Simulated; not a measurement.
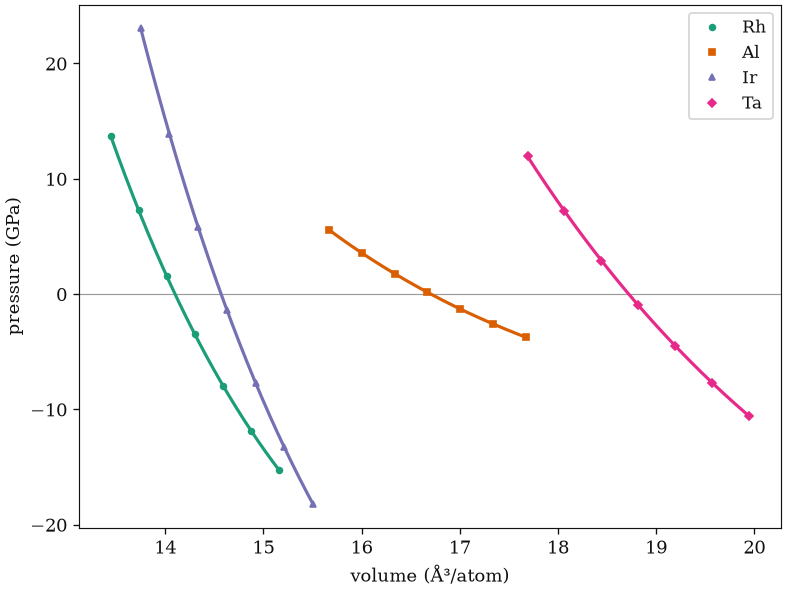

Plotted: pressure against volume, with one curve for each element, for Al, Ir, Rh and Ta (all in space group P6_3/mmc (No. 194)).

How it was computed, with an electronic-structure code: all-electron LAPW DFT, no spin polarisation; energies at scaled volumes of the given cell, shape and fractions fixed, counted from the fit's minimum, third-order Birch-Murnaghan fit. Level: PBE.

```
       setting                                   value
   occupations                             Fermi–Dirac
smearing width                                 0.05 eV
    potentials  all electron LAPW, scalar relativistic
```

Settings that differ: Rh: k mesh 11×11×6; Al: k mesh 11×11×6; Ir: k mesh 11×11×6; Ta: k mesh 11×11×5.

> Order the curves by fitted equilibrium volume, smallest first.

Rh 14.099, Ir 14.569, Al 16.703, Ta 18.720 Å³/atom.

> Order the curves by fitted bulk modulus, smallest first.

Al 75.5, Ta 188.8, Rh 254.6, Ir 343.4 GPa.

Note: the atomic fractions, and in a volume scan the shape, are frozen while scaling, which makes layered, chain and framework solids too stiff.

The computed values:

Rh:
| volume (Å³/atom) | pressure (GPa) |
| --- | --- |
| 13.44 | 13.72 |
| 13.73 | 7.25 |
| 14.02 | 1.54 |
| 14.30 | −3.50 |
| 14.59 | −7.94 |
| 14.87 | −11.85 |
| 15.16 | −15.28 |

Al:
| volume (Å³/atom) | pressure (GPa) |
| --- | --- |
| 15.67 | 5.56 |
| 16.00 | 3.56 |
| 16.34 | 1.77 |
| 16.67 | 0.16 |
| 17.00 | −1.29 |
| 17.34 | −2.58 |
| 17.67 | −3.74 |

Ir:
| volume (Å³/atom) | pressure (GPa) |
| --- | --- |
| 13.75 | 23.05 |
| 14.04 | 13.90 |
| 14.33 | 5.80 |
| 14.63 | −1.36 |
| 14.92 | −7.70 |
| 15.21 | −13.29 |
| 15.50 | −18.22 |

Ta:
| volume (Å³/atom) | pressure (GPa) |
| --- | --- |
| 17.69 | 11.94 |
| 18.07 | 7.20 |
| 18.44 | 2.91 |
| 18.82 | −0.98 |
| 19.19 | −4.50 |
| 19.57 | −7.70 |
| 19.95 | −10.59 |

Cost: 4 timed runs behind this (PBE equation of state; inputs of 2 atoms) needed 12 s to 3 min of wall time each, on one thread of various AMD EPYC, Arm Neoverse and Intel Xeon processors. The hosts were shared, so the times are rough. The program was a development build.
